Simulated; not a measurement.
System: antifluorite-type K₂S, space group Fm-3m (No. 225), 3 atoms in the primitive cell. The cell is scaled uniformly. Computed with an electronic-structure code: PBEsol, all-electron LAPW, no spin polarisation, no spin-orbit coupling, 6×6×6 k mesh.

At −0.6 GPa the lowest conduction levels at the points plotted lie 2.27 eV (Γ), 3.42 eV (X) and 4.62 eV (L) above the valence top at X.

How does each level move from −1.5 GPa to 0.7 GPa?

Γ rises by 0.28 eV, X stays within 0.03 eV and L rises by 0.22 eV. Straight lines through the points have slopes of +133 at Γ, +12 at X and +102 at L (meV per GPa). The lowest is the one at Γ, over the whole range, so among these points the gap stays indirect.

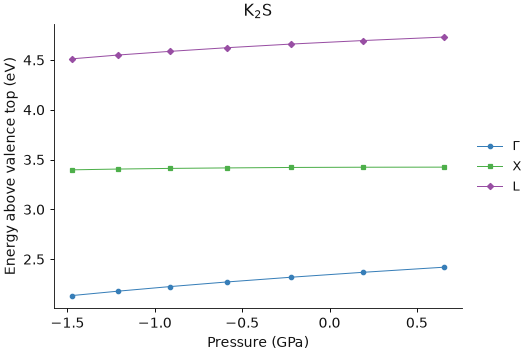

Lowest conduction level at each named k point, counted from the valence-band top at X.

| pressure | Γ (eV) | X (eV) | L (eV) | volume (Å³/atom) |
| --- | --- | --- | --- | --- |
| −1.5 GPa | 2.14 | 3.40 | 4.51 | 36.00 |
| −1.2 GPa | 2.18 | 3.41 | 4.55 | 35.32 |
| −0.9 GPa | 2.22 | 3.41 | 4.59 | 34.64 |
| −0.6 GPa | 2.27 | 3.42 | 4.62 | 33.96 |
| −0.2 GPa | 2.32 | 3.42 | 4.66 | 33.28 |
| 0.2 GPa | 2.37 | 3.42 | 4.70 | 32.60 |
| 0.7 GPa | 2.42 | 3.42 | 4.73 | 31.92 |

LDA, GGA and most meta-GGA functionals understate gaps. The cell is a database's computed one.

Timing: 7 timed runs behind this (PBEsol single point; inputs of 3 atoms) needed 1.8 to 2.3 s of wall time each (median 1.8 s), on 2 threads of Arm Neoverse V1. Launch command: `dft run input.yaml --threads 2 --pin off --max-ram 6144MiB --backend cpu --events-out ev --progress --plain --runs-dir out`. The hosts were shared with other jobs. The program was a development build.
